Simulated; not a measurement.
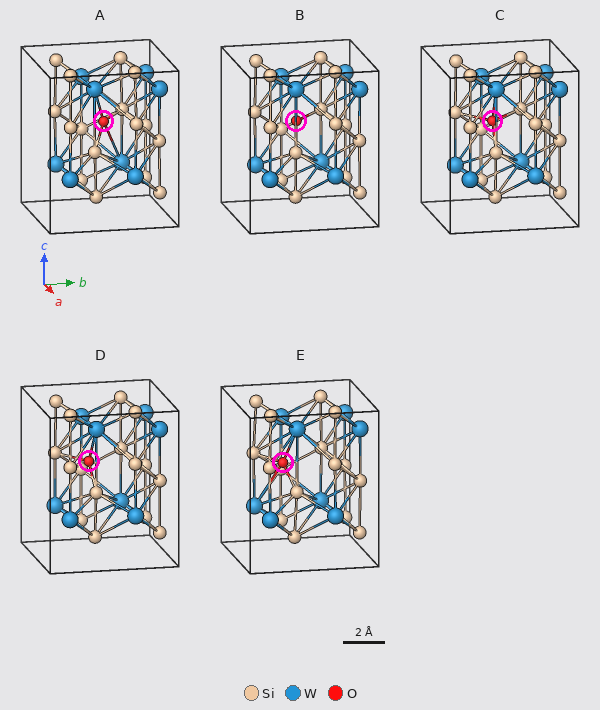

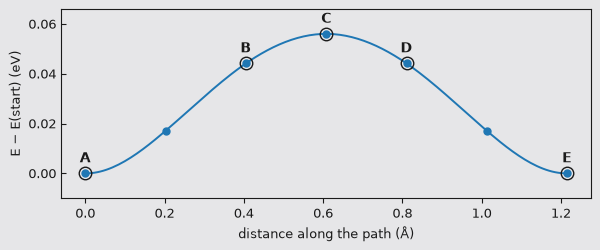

NEB run on a defect cell of composition Si₁₆W₈O (25 atoms in the cell). Images are numbered from 0 (start) to 6 (end). Frames A to E are images 0, 2, 3, 4, 6. A ball-and-stick model of the simulation cell (origin moved), seen slightly off an axis. The moving atom is ringed, with any periodic copies. Bonds to atoms that aren't drawn are left out.

Theory: DFT PBE, scalar-relativistic, plane waves, PAW. Settings: plane-wave cutoff 420 eV; k-point mesh 4 × 4 × 3; Gaussian smearing 0.1 eV; 5 movable images; climbing image.

Describe the mechanism and the energy profile.

The two ends have the same energy, and the highest point, image 3, lies 0.056 eV above the start. The O atom travels furthest, 1.04 Å from end to end, along −b, on a path that bends up to 0.16 Å away from the straight line. At the highest image its nearest neighbour (Si) is 1.63 Å away, against 1.61 Å at the start, and the surrounding atoms stand up to 0.09 Å off the mean of their end positions. Breaking: O–Si (1.72 → 2.51 Å). Forming: O–Si (2.51 → 1.72 Å). The band converged in 7 iterations. The largest component of the band force went from 4.5 to 0.041 eV/Å. The climbing image converged on the top of the path. Its curvatures weren't checked.

Limits of the set-up: the periodic images lie only 6.5 Å apart, so the values are limited by the cell's size.

Cost: 18 min on 4 threads of Oxide Virtual Turin-like Processor (Zen 5) (shared host), peak memory 4 GiB.
